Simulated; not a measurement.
System: CdI2-type CrTe$_{2}$, space group P-3m1, 3 atoms in the cell.

```xyz
3
Lattice="3.8633 0.0000 0.0000 -1.9316 3.3457 0.0000 0.0000 0.0000 6.1996" Properties=species:S:1:pos:R:3 pbc="T T T"
Te    1.9316    1.1152    4.6365
Te    0.0000    2.2305    1.5631
Cr    0.0000    0.0000    3.0998
```

Computed with an electronic-structure code: PBE, built-in PAW, collinear spin, ferromagnetic start, no spin-orbit coupling, 8×8×5 k mesh, 420 eV cutoff, Fermi-Dirac smearing of 0.05 eV.

What does the calculation give for the electronic structure? The path is Γ–M–K–Γ–A–L–H–A|L–M|K–H.

A metal: 3 spin-up and 3 spin-down bands cross the Fermi level along this path. Bands cross the Fermi level on Γ–M, K–Γ, Γ–A, A–L and H–A, and not on M–K, L–H, L–M and K–H. At A the nearest levels lie 0.26 eV below and 0.61 eV above the Fermi level.

The run ends ferromagnetic, with 2.52 μB a cell. A cell with one magnetic atom can't hold antiferromagnetic order, which such compounds often take. Spin-orbit coupling is left out, which matters for Te. The cell is a database's computed one.

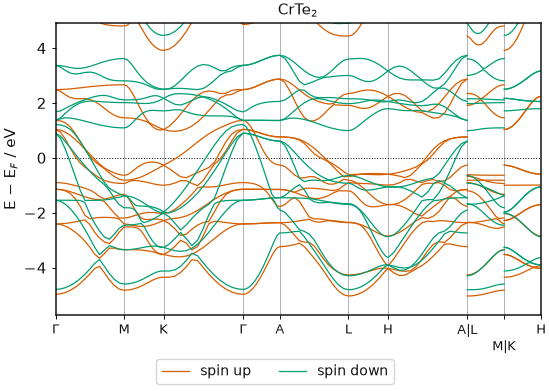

Band structure. Energies are counted from the Fermi level.

Cost: the PBE band structure behind this (3 atoms in its input) took 9 s (wall time) on 2 threads of Intel Xeon Platinum 8488C (Sapphire Rapids), with a peak memory of 0.59 GiB. Command: `dft run input.yaml --threads 2 --pin off --max-ram 5632MiB --backend cpu --events-out ev --progress --plain --runs-dir out`. The host was shared with other jobs. The program was a development build.
